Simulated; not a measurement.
Consider Ta.

```xyz
8
Lattice="3.3026 0.0000 0.0000 0.0000 3.3026 -3.3026 -0.6605 6.6051 6.6051" Properties=species:S:1:pos:R:3 pbc="T T T"
Ta    2.1467    7.4308    4.1282
Ta    0.4954    5.7795    5.7795
Ta    2.1467    0.8256    0.8256
Ta    0.4954    2.4769   -0.8256
Ta    2.1467    4.1282    0.8256
Ta    0.4954    2.4769    2.4769
Ta    2.1467    4.1282    4.1282
Ta    0.4954    5.7795    2.4769
```

Space group C2/m; not relaxed (largest force 1.7 eV/Å); computed pressure about −3 GPa in this cell.

All numbers below come from DFT PBEsol, scalar-relativistic, plane waves, PAW.

### What will maps of the valence pseudo-density and electron localisation function show?

Ta–Ta (2.86 Å): ρ at the midpoint is about 0.31 e/Å³; the ELF is about 0.30 at the midpoint.

### Does the calculation make it a metal, or give it a gap?

It has no gap at the Fermi level in this calculation.

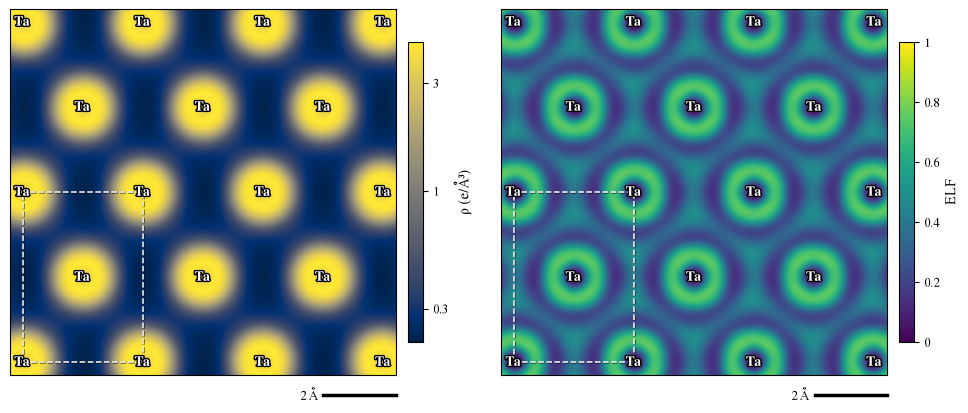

Computed valence pseudo-density and electron localisation function on the (001) plane of the conventional cell, in this order. 

The density is the valence pseudo-density of a PAW calculation; it isn't the true density close to the nuclei.

Time and hardware: the PBEsol single point behind this (4 atoms in its input) took 28 s (wall time) on 2 threads of Intel Xeon Platinum 8259CL (Skylake/Cascade Lake), with a peak memory of 0.85 GiB. The host was shared, so the time is rough. The program was a development build.
